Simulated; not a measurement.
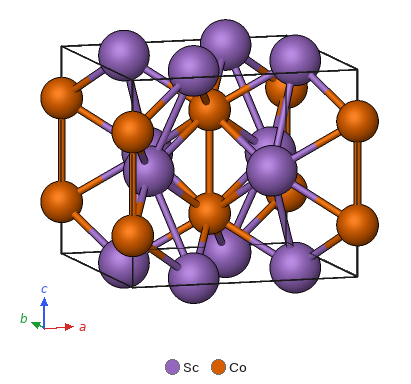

The figure gives a ball-and-stick picture of the atoms, viewed slightly off an axis. Atoms at the boundary of the conventional unit cell (the box) are drawn once for each face, edge or corner they touch.

Lattice parameters: a = 6.049 Å, b = 6.049 Å, c = 5.380 Å, α = 90.00°, β = 90.00°, γ = 90.00°.

The composition is Sc2Co.

**Give the crystal system and centring.**

Body-centred tetragonal.

**What is the Hermann-Mauguin symbol of the space group?**

I4/mcm (No. 140), with Sc on 8h and Co on 4a.

Origin of the cell: a structure based on an entry of the Crystallography Open Database. It was relaxed at fixed volume with DFT PBE, scalar-relativistic, plane waves, PAW.

At this level of theory the cell isn't at rest (compressed, at 14 GPa), so its distances can differ from those at equilibrium, the more so the softer the solid.

Time and hardware: the PBE fixed-volume relaxation behind this (6 atoms in its input) took 72 s (wall time) on one thread of Intel Xeon Platinum 8488C (Sapphire Rapids). The host was shared, and the program was a development build.
